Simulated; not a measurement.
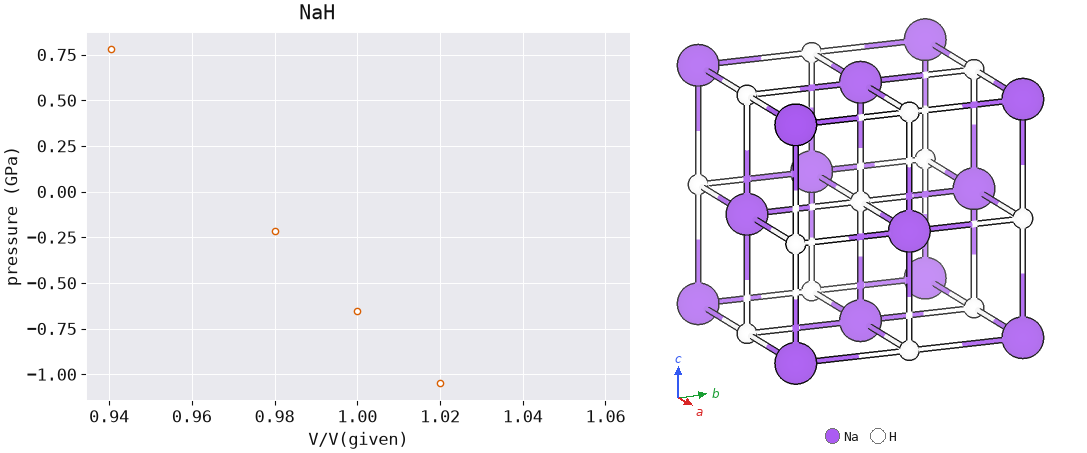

The plot gives the computed pressure against V/V(given) for NaH, space group Fm-3m (No. 225). The conventional cell is drawn beside the plot.

Cell as given: a = 3.451 Å, b = 3.451 Å, c = 3.451 Å, α = 60.00°, β = 60.00°, γ = 60.00°; 2 atoms.

Computed with an electronic-structure code: periodic Kohn-Sham DFT of a crystal at fixed atoms, scaled to the stated factor times the given cell; pressure positive in compression. Level: PBE.

method frozen-core PAW; relativity scalar; k mesh 9×9×9; occupations Fermi–Dirac; smearing width 0.02 eV; wave cutoff 420 eV; PAW set soft_2.

V(given) is 14.53 Å³/atom.

The point at V/V(given) 1.060 is left out of the plot. What does the calculation give there?

```tsv
V/V(given)	pressure (GPa)
1.060	-1.736
```

Timing: 5 timed runs behind this (inputs of 2 atoms) took 0.78 to 7.7 s of wall time each (median 0.94 s), on one thread (processor not recorded). The program was a development build.
